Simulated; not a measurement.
**Single-point calculation of MoTe₂**

The run: single-point calculation of MoTe₂ (slab, 6 atoms in the cell). Method and program: DFT PBE+D3(BJ), scalar-relativistic, plane waves, PAW, PAW set soft_1, no spin polarisation.

The structure derives from an entry of the Crystallography Open Database. Figures and captions count atoms from 1; the log counts them from 0 in places.

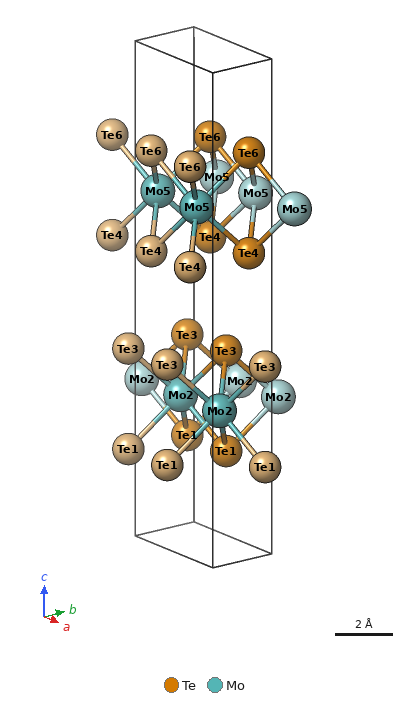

Figure 1. The structure as given in the input (ball-and-stick view of the 2 × 1 repeat of the cell, with the vacuum cut short, seen slightly off an axis; neighbours outside the cell are drawn fainter; atoms are numbered from 1 in the order of the input).

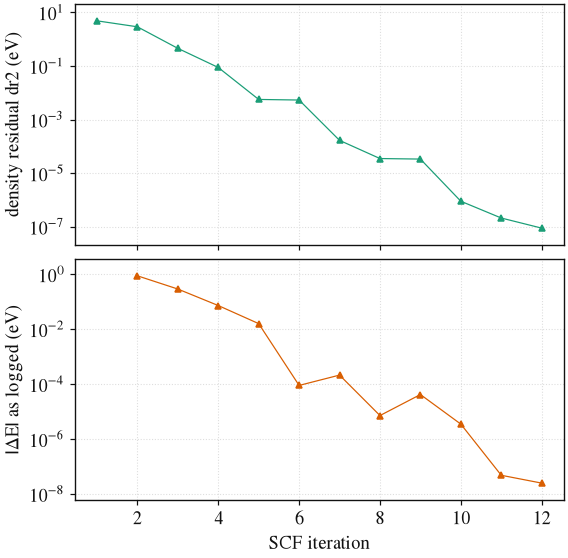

Figure 2. Convergence of the self-consistent field: density residual dr2 and size of the energy change against the SCF iteration. The residual falls at every step.

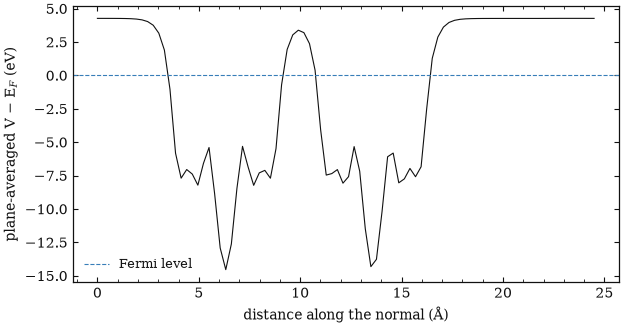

Figure 3. Plane average of the electrostatic potential energy of an electron across the cell, from the Fermi level. The vacuum level lies 4.26 eV above the Fermi level.

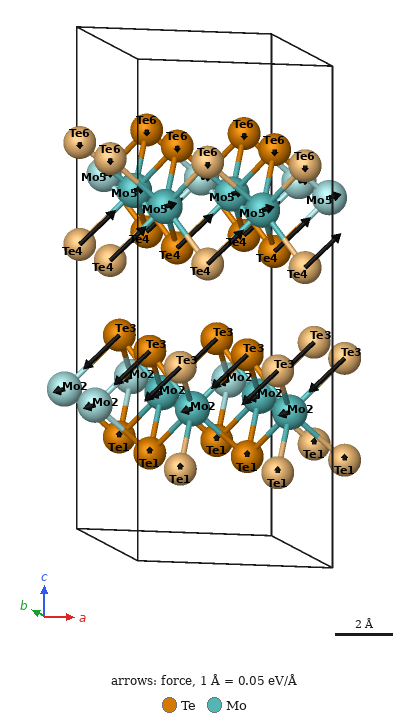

Figure 4. Forces on the atoms as black arrows (ball-and-stick view of the 2 × 2 repeat of the cell, with the vacuum cut short, seen slightly off an axis; neighbours outside the cell are drawn fainter; atoms are numbered from 1 in the order of the input). The largest act on Te3, Te4 (0.09 eV/Å). The geometry is not a stationary point of this energy.

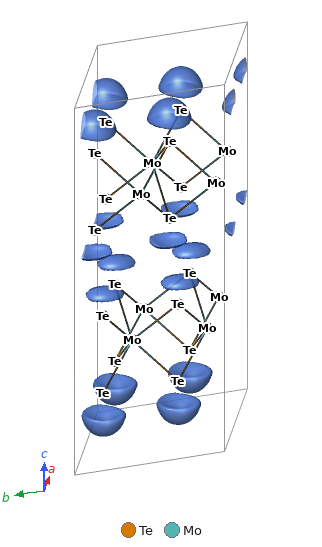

Figure 5. Isosurface of the ELF at 0.75 (blue), seen at an oblique angle. Core shells and regions of very low density are left out. Sticks mark near contacts. Counts are for one cell; the picture repeats the cell along the surface. Along the contacts the grid gives the following. Te–Mo (2.72 Å): the ELF is about 0.55 at the midpoint. The fields are those of the smooth PAW valence density.

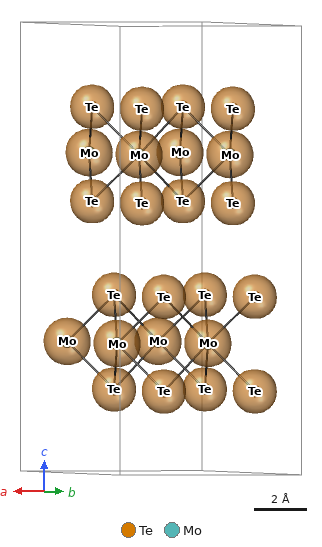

Figure 6. Isosurface of the valence charge density (pseudo) at 1 e/Å³ (orange), seen at an oblique angle. Sticks mark near contacts. At this value the density breaks into separate islands; it holds about 65 % of the electrons treated as valence (semicore included). It is pinched off along the Te–Mo (2.72 Å) contacts. On the grid the lowest density along these lines, outside the cores, is 0.45 e/Å³ (Te–Mo, 2.72 Å).

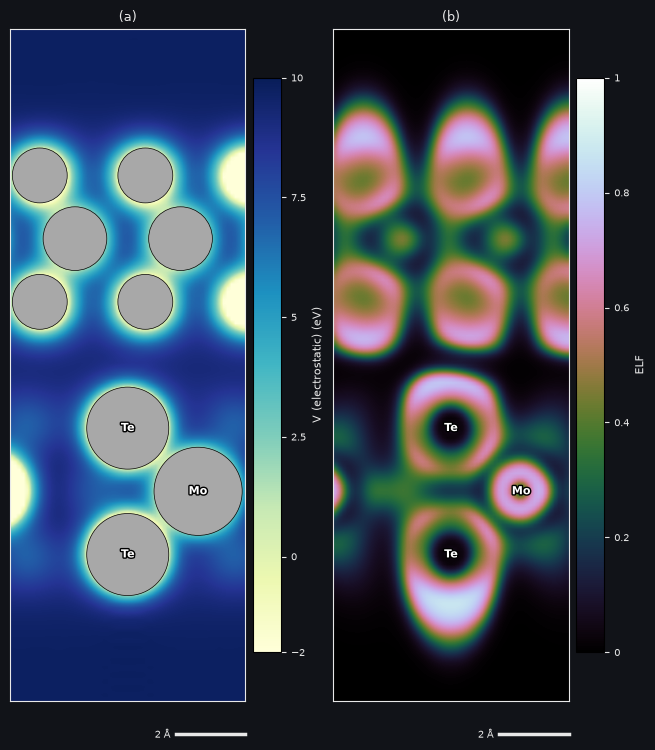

Figure 7. (a) electrostatic potential (local pseudopotential plus Hartree) felt by an electron; (b) electron localisation function on the (110) plane of the calculation cell, a cut from vacuum to vacuum. Grey discs, where drawn, cover atomic cores. The section cuts through Te and Mo sites. Te–Mo (2.72 Å): the ELF is about 0.55 at the midpoint. The strong features right at Mo lie inside the PAW spheres (semicore, d or f shells) and say nothing about bonding.

These pictures come from the run below.

## Input file
```yaml
crystal:
  lattice:
    - [3.5038817003, 0.0, 0.0]
    - [-1.7519408501, 3.0344505643, 0.0]
    - [0.0, 0.0, 24.767719909]
  atoms:
    - { symbol: Te, position: [0.3333333333, 0.6666666667, 0.1816881011] }
    - { symbol: Mo, position: [0.6666666667, 0.3333333333, 0.2550468917] }
    - { symbol: Te, position: [0.3333333333, 0.6666666667, 0.3284056823] }
    - { symbol: Te, position: [0.6666666667, 0.8333333333, 0.4749674172] }
    - { symbol: Mo, position: [0.3333333333, 1.1666666667, 0.5483262077] }
    - { symbol: Te, position: [0.6666666667, 0.8333333333, 0.6216849983] }
basis:
  ecutwfc: 420
kpoints:
  mp_grid: { grid: [9, 9, 1] }
hamiltonian:
  xc: pbe
  pseudopotentials: { kind: paw, paw: { folder: soft_1 } }
  dispersion: d3bj
scf:
  occupations: { method: gaussian, width: 0.05 }
output:
  forces: true
  eigenvalues: true
  write_density: true
  write_potential: true
  elf: true
  volumetric_format: npy
efield:
  axis: 3
  dipole_correction: true
  ramp_width: 0.04
```

Launched with:
```bash
dft run input.yaml --threads 1 --pin off --max-ram 3072MiB --backend cpu --events-out ev --progress --plain --runs-dir out
```

## What the program printed
```
Engine: dft, x86_64-unknown-linux-gnu
Pseudopotentials: kind: paw
Pseudopotential: Te, paw, valence charge 16, recommended cutoff 420 eV (normal), [file]
Pseudopotential: Mo, paw, valence charge 14, recommended cutoff 420 eV (normal), [file]
Functional definition: PBE
  parameter kappa = 0.804
  parameter beta = 0.06672455060314922
  exchange = pbe_x(kappa = kappa, mu = beta*pi^2/3)
  correlation = pbe_c(beta = beta)
Crystal: 6 atoms, lattice volume = 263.339 Å³
Basis set: ecut = 420 eV, 5141 PW (Γ), exchange–correlation on 48×48×360 points (8 copies of the dense FFT grid, shifted against one another)
Bands: 56, of which v1, the nominal top of the filled ones, is band 46 counted from 1 (45 counted from 0)
Symmetry: 2 space group operations
k-points: 25 of 81 (time reversal used)
Non-local potential: Te, projectors of the file, l = 0: 2, l = 1: 2, l = 2: 2, l = 3: 1
Non-local potential: Mo, projectors of the file, l = 0: 3, l = 1: 2, l = 2: 2, l = 3: 1
PAW form: soft (Blöchl's): semilocal exchange-correlation on the pseudo side does not see the compensation charge
PAW one-centre angular grid: Te, 590 points (default); XC on 64 Gauss nodes
PAW one-centre angular grid: Mo, 590 points (default); XC on 64 Gauss nodes
Initial density: superposition of atomic densities (neutral atoms: chi_scale 0, normalization atom)
Initial wavefunctions: pseudopotential atomic-orbital guess
Functional: x = pbe(κ = 0.804, μ = 0.2195149727645171), c = pbe(β = 0.06672455060314922)
SCF iter   1: F=—  HF=-37837.833174 eV  |F-HF|=—  |Δ(HF+E_count)|=         —  Δρ=3.68e-2  dr2=4.84e0  ethr=3.10e-3  p=0.000 e·Å  D=3.63e-8 V/Å  ΔV_dip=-0.00 eV  dr2_dipole=1.71e-9  V_vac-E_F(+/−)=4.98/4.98 eV  ⟨swp⟩=11.5  Hψ=6544  notcnv=0
efield: sawtooth ramp at fractional position 0.8817 (placed from the atoms, in the widest stretch of the axis that holds none; the zero of the levels goes with the place), width 0.0400; the density the first Hamiltonian is built on has a dipole p = 0.000 e·Å; the dipole correction subtracts the counter field D = 3.63e-8 V/Å, which shifts the + side's vacuum level by -0.00 eV against the − side's; the planar-averaged density in the ramp window peaks in size at 2.9e-7 e/Å³
preconditioner: auto → Resta (q_TF=auto, 2.290 Å⁻¹)  ε∞=4.2  [insulator: Δε(μ)=1.191 eV  Ē_g=7.685 eV  σ=0.050 eV  W_gap=1.00  n_scr=60 (ndim 8)  ℏωp=13.7 eV  f_vac=0.415  D(μ)=0.00/eV (n_scr^D=0)  ε∞_Penn≈4.2  vacuum switching on, ρ_ref=4.3e-3 e/Å³]
SCF iter   2: F=—  HF=-37836.945264 eV  |F-HF|=—  |Δ(HF+E_count)|=   8.88e-1  Δρ=1.64e-2  dr2=2.90e0  ethr=3.10e-3  p=-0.000 e·Å  D=-4.99e-6 V/Å  ΔV_dip=0.00 eV  dr2_dipole=3.76e-10  V_vac-E_F(+/−)=5.36/5.36 eV  ⟨swp⟩=3.0  Hψ=2566  notcnv=0  defer=74
SCF iter   3: F=—  HF=-37836.652603 eV  |F-HF|=—  |Δ(HF+E_count)|=   2.93e-1  Δρ=1.20e-2  dr2=4.56e-1  ethr=3.10e-3  p=0.000 e·Å  D=2.29e-6 V/Å  ΔV_dip=-0.00 eV  dr2_dipole=3.69e-10  V_vac-E_F(+/−)=4.60/4.60 eV  ⟨swp⟩=2.6  Hψ=1812  notcnv=0  defer=74
SCF iter   4: F=—  HF=-37836.579183 eV  |F-HF|=—  |Δ(HF+E_count)|=   7.34e-2  Δρ=5.17e-3  dr2=8.83e-2  ethr=4.95e-4  p=0.000 e·Å  D=5.30e-6 V/Å  ΔV_dip=-0.00 eV  dr2_dipole=2.88e-9  V_vac-E_F(+/−)=4.50/4.50 eV  ⟨swp⟩=2.0  Hψ=1878  notcnv=0  defer=74
SCF iter   5: F=—  HF=-37836.563036 eV  |F-HF|=—  |Δ(HF+E_count)|=   1.61e-2  Δρ=1.03e-3  dr2=5.67e-3  ethr=9.60e-5  p=0.000 e·Å  D=1.87e-5 V/Å  ΔV_dip=-0.00 eV  dr2_dipole=8.89e-8  V_vac-E_F(+/−)=4.35/4.35 eV  ⟨swp⟩=2.0  Hψ=1892  notcnv=0  defer=74
SCF iter   6: F=—  HF=-37836.562946 eV  |F-HF|=—  |Δ(HF+E_count)|=   9.03e-5  Δρ=4.12e-4  dr2=5.39e-3  ethr=6.16e-6  p=-0.000 e·Å  D=-4.39e-5 V/Å  ΔV_dip=0.00 eV  dr2_dipole=4.22e-7  V_vac-E_F(+/−)=4.34/4.33 eV  ⟨swp⟩=2.2  Hψ=1742  notcnv=0  defer=74
SCF iter   7: F=—  HF=-37836.562730 eV  |F-HF|=—  |Δ(HF+E_count)|=   2.15e-4  Δρ=1.77e-4  dr2=1.69e-4  ethr=5.86e-6  p=0.000 e·Å  D=1.12e-5 V/Å  ΔV_dip=-0.00 eV  dr2_dipole=4.08e-8  V_vac-E_F(+/−)=4.29/4.29 eV  ⟨swp⟩=2.0  Hψ=1488  notcnv=0  defer=74
SCF iter   8: F=—  HF=-37836.562723 eV  |F-HF|=—  |Δ(HF+E_count)|=   7.22e-6  Δρ=8.59e-5  dr2=3.55e-5  ethr=1.84e-7  p=-0.000 e·Å  D=-6.20e-5 V/Å  ΔV_dip=0.00 eV  dr2_dipole=7.69e-7  V_vac-E_F(+/−)=4.27/4.27 eV  ⟨swp⟩=3.1  Hψ=2234  notcnv=0  defer=74
SCF iter   9: F=—  HF=-37836.562765 eV  |F-HF|=—  |Δ(HF+E_count)|=   4.21e-5  Δρ=6.16e-5  dr2=3.39e-5  ethr=3.86e-8  p=0.000 e·Å  D=1.22e-4 V/Å  ΔV_dip=-0.00 eV  dr2_dipole=3.12e-6  V_vac-E_F(+/−)=4.27/4.27 eV  ⟨swp⟩=2.0  Hψ=1719  notcnv=0  defer=74
SCF iter  10: F=—  HF=-37836.562762 eV  |F-HF|=—  |Δ(HF+E_count)|=   3.52e-6  Δρ=1.48e-5  dr2=9.08e-7  ethr=3.68e-8  p=-0.000 e·Å  D=-8.23e-7 V/Å  ΔV_dip=0.00 eV  dr2_dipole=8.37e-12  V_vac-E_F(+/−)=4.27/4.27 eV  ⟨swp⟩=2.0  Hψ=1443  notcnv=0  defer=74
SCF iter  11: F=—  HF=-37836.562762 eV  |F-HF|=—  |Δ(HF+E_count)|=   4.82e-8  Δρ=6.22e-6  dr2=2.15e-7  ethr=9.87e-10  p=0.000 e·Å  D=4.81e-6 V/Å  ΔV_dip=-0.00 eV  dr2_dipole=2.21e-9  V_vac-E_F(+/−)=4.27/4.27 eV  ⟨swp⟩=2.9  Hψ=2634  notcnv=0  defer=74
SCF iter  12: F=-37836.562762 eV  HF=-37836.562762 eV  |F-HF|=1.04e-7  |Δ(HF+E_count)|=   2.50e-8  Δρ=2.59e-6  dr2=9.03e-8  ethr=1.09e-10  p=-0.000 e·Å  D=-1.35e-5 V/Å  ΔV_dip=0.00 eV  dr2_dipole=2.94e-8  V_vac-E_F(+/−)=4.27/4.27 eV  ⟨swp⟩=20.4  Hψ=10791  notcnv=0
SCF 1 converged in 12 iterations: F = -37836.562762 eV  dr2 = 9.03e-8
  greatest PAW one-centre occupation: 0.999 electrons in one spin orbital (limit 2), on the Mo atom at site 4 (counted from 0), in its partial waves of l = 0
WARN: The output density's exchange-correlation potential varies sharply where the density is thin. Do not read a vacuum level from v_tot or v_xc, or from such a field of the output density. On a cell that repeats whose density bears no net charge and no dipole along the vacuum's axis use v_es (v_loc + v_h of the components); under efield.dipole_correction with no amplitude use v_es + v_field, which holds any external_charges[].barrier, or the levels of the report's work_function block, which leave it out; under a non-zero efield.amplitude the vacuum is tilted and has no level; on a cell that repeats and bears such a dipole with no correction it is tilted too, and efield.dipole_correction with no amplitude gives each side of its ramp a level where efield: is served; in a cell that repeats whose density bears a net charge (total_charge, or a fill off its count) it is curved and has none; of a slab under crystal.periodic whose density bears no net charge use v_es, which has a level on each side, short of where the two are joined; of another it falls or rises all the way out and has none; of a slab beside external_charges read slab_vacuum_level instead, which it has where they leave it neutral. The grid or the basis barely resolves most such structure, and the values can differ between equally converged runs; as a rule a tighter scf.convergence.dr2_threshold does not remove it. Where the density itself ripples (under the LDA too) a higher basis.ecutwfc lessens it. The files hold the spikes' plane waves up to the density's cutoff. Files: v_tot_of_output_density and the like, and their columns of v_z.tsv (output.write_potential); v_xc_of_output_density and the like, and their columns of v_comp_z.tsv (output.write_potential_components). Measured: with its Gaussian average of σ = 0.25 Å subtracted twice, the exchange-correlation potential is over 0.1 eV at 69 of the grid points where the equally averaged density (valence and model cores) is under 1e-3 e/Å³, and 0.245 eV at the most among them, at an averaged density of 5.0e-8 e/Å³. See output.write_potential in the manual, Limitations
SCF converged after 12 iterations
Free energy (F): -37836.562762 eV
Harris-Foulkes:  -37836.562762 eV  (|F-HF|=1.04e-7)
Internal energy: -37836.562762 eV  (E = F + TS)
E sigma→0 (E₀):  -37836.562762 eV
Fermi energy:    5.493912 eV
Dipole field:    D = 0.000188 V/Å  (p = 0.000273 e·Å, saw-weighted, corrected)
Work function:   Φ+ = 4.2640 eV   Φ− = 4.2687 eV
Levels:          The Fermi level and band energies are counted from a zero that moves with the ramp; work functions are not
--- Per-component energies (eV) ---
  E_band       = -1822.601705
  E_kinetic    = 1536.344308
  E_local      = -68236.446374  (includes V_loc(G=0)·N_el)
  E_nonlocal   = 565.224370
  E_hartree    = 33534.319930
  E_xc         = -842.320421
  E_vxc        = -847.330948  (∫ρ·V_xc dr)
  E_paw        = -25112.450292  (= ΣΔE_a)
  E_vpaw       = -1909.047772  (= ΣTr[D̂ρ^β])
  E_aug_tail   = 0.000466  (compensation charges beyond the density's cutoff)
  E_efield     = 0.000000  (sawtooth field / dipole correction)
  E_vefield    = 0.000000  (∫n·V_field dr)
  E_ewald      = 20721.523378
  E_disp       = -2.758127  (pairwise vdW)
  E_smearing   = -0.000000  (= −TS)
  E_closure    = -0.000000  (closes the sum)
  Σ components = -37836.562762   (vs F -37836.562762, Δ=0.00e0)
--- Forces (eV/Å), atoms counted from 1 ---
  atom   1  Te    -0.00016321    -0.00009423     0.01196897
  atom   2  Mo    -0.01959690    -0.01131428    -0.00504429
  atom   3  Te    -0.05808532    -0.03353558    -0.05800601
  atom   4  Te     0.05808615     0.03353605     0.05810428
  atom   5  Mo     0.01959633     0.01131395     0.00489196
  atom   6  Te     0.00016323     0.00009424    -0.01197398
  max |Σ_I F_I| component: 5.91e-5 eV/Å
--- Band table (eV; the first three rows and the last of 25) ---
  k-point 0: bands = ["-55.7252", "-55.7251", "-31.6115", "-31.6113", "-31.6106", "-31.6104", "-31.6007", "-31.6005", "-31.6003", "-31.6002", "-31.5436", "-31.5430", "-31.5430", "-31.5426", "-31.5301", "-31.5298", "-31.5297", "-31.5294", "-31.5233", "-31.5208", "-31.5088", "-31.5084", "-29.8968", "-29.8968", "-29.7286", "-29.7286", "-29.7282", "-29.7281", "-7.8548", "-7.7385", "-6.9540", "-6.7839", "-0.4402", "0.0882", "2.5181", "3.3302", "3.3318", "3.3327", "3.3348", "3.5508", "4.1026", "4.1063", "4.1097", "4.1128", "4.2093", "4.8035", "8.0874", "8.1037", "8.1211", "8.1374", "8.3561", "8.3753", "8.4006", "8.4313", "9.1058", "9.3243"]
  k-point 1: bands = ["-55.7240", "-55.7240", "-31.6098", "-31.6097", "-31.6083", "-31.6081", "-31.6023", "-31.6021", "-31.5980", "-31.5978", "-31.5446", "-31.5440", "-31.5439", "-31.5435", "-31.5330", "-31.5327", "-31.5303", "-31.5301", "-31.5220", "-31.5196", "-31.5075", "-31.5070", "-29.8885", "-29.8884", "-29.7456", "-29.7455", "-29.7315", "-29.7314", "-7.6801", "-7.5635", "-6.8278", "-6.6621", "-0.2516", "0.2769", "2.3867", "2.9441", "2.9568", "3.1311", "3.4763", "3.4765", "3.8840", "3.8849", "3.9836", "4.2410", "4.2746", "4.8246", "7.3482", "7.4937", "7.4970", "7.6845", "8.0254", "8.0259", "8.2444", "8.2445", "9.3455", "9.5612"]
  k-point 2: bands = ["-55.7212", "-55.7211", "-31.6079", "-31.6078", "-31.6068", "-31.6065", "-31.6010", "-31.6009", "-31.5915", "-31.5913", "-31.5478", "-31.5470", "-31.5462", "-31.5459", "-31.5393", "-31.5389", "-31.5311", "-31.5309", "-31.5191", "-31.5167", "-31.5040", "-31.5035", "-29.8675", "-29.8674", "-29.7885", "-29.7885", "-29.7395", "-29.7395", "-7.1850", "-7.0686", "-6.4717", "-6.3192", "0.2307", "0.7364", "1.9369", "1.9916", "2.0374", "2.3242", "3.4005", "3.4035", "3.5154", "3.8616", "3.8638", "4.0348", "4.1174", "4.4808", "6.3411", "6.6754", "7.0265", "7.3121", "7.3182", "7.3963", "8.4591", "8.4597", "9.8930", "10.1178"]
  k-point 24: bands = ["-55.7152", "-55.7152", "-31.6207", "-31.6206", "-31.5991", "-31.5989", "-31.5864", "-31.5862", "-31.5805", "-31.5803", "-31.5561", "-31.5558", "-31.5539", "-31.5536", "-31.5419", "-31.5415", "-31.5334", "-31.5330", "-31.5141", "-31.5122", "-31.4970", "-31.4963", "-29.8675", "-29.8675", "-29.8244", "-29.8243", "-29.7658", "-29.7657", "-5.6844", "-5.6064", "-5.4270", "-5.3610", "-0.4884", "-0.3963", "0.2433", "0.2814", "1.4470", "1.7455", "2.3680", "2.4611", "3.1312", "3.2245", "3.3835", "3.5277", "4.7040", "4.7240", "6.4035", "6.4859", "6.7545", "6.9006", "7.7240", "7.8680", "8.1511", "8.6733", "9.2050", "9.3120"]
```

## Summary

```tsv
quantity	value
outcome	converged
electrons treated	92
free energy	−37836.5628 eV
vacuum level above the Fermi level, top face	4.26 eV
vacuum level above the Fermi level, bottom face	4.27 eV
Fermi energy	5.494 eV
gap on the k-point mesh	1.11 eV
vacuum level above the Fermi level (upper face)	4.26 eV
largest force (length of the vector)	0.089 eV/Å
hardware	1 thread of Intel Xeon (Granite Rapids), 32 GiB of memory available, shared host
wall time	22 s
peak memory	0.6 GiB
```

## Notes

The program warns: the exchange-correlation potential is rough where the density is thin.
